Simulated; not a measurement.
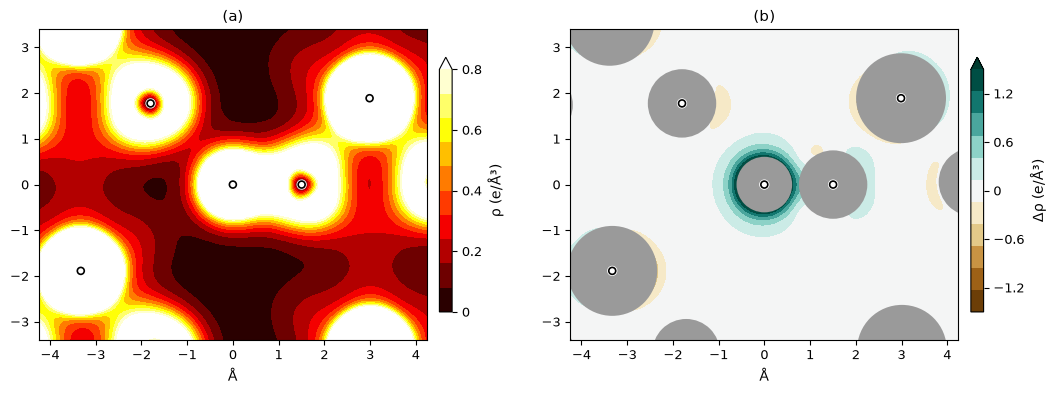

A point defect in WS2, in a 48-site supercell (relaxed): (a) valence pseudo-density and (b) its difference from the perfect crystal, on a plane through the defect site (centre) and two of its neighbours; periodic copies of the defect may show near the edges. Circles mark nuclei; grey discs cover the cores in (b).

Host space group R3m; k mesh 2×1×1, Gaussian smearing of 0.05 eV; spin-polarised. Periodic copies of the defect are only 6.3 Å apart, so its states may overlap. The defect started at one place with small seeded moments; other sites and spin states weren't tried.

Theory: DFT PBE, scalar-relativistic, plane waves, PAW.

### Which defect is it: interstitial N, a sulfur vacancy or a tungsten vacancy?

Interstitial N: the cell holds an extra atom off the host sites. Counted by group (filled d shells left out), the cell holds 5 valence electrons more than the perfect one, and a moment of 0.2 μB.

Time and hardware: 3 timed runs behind this (inputs of 48 to 49 atoms) took 6.3 s to 5 min of wall time each, on 4 threads of Arm Neoverse V2. The machines were shared, and the program was a development build.
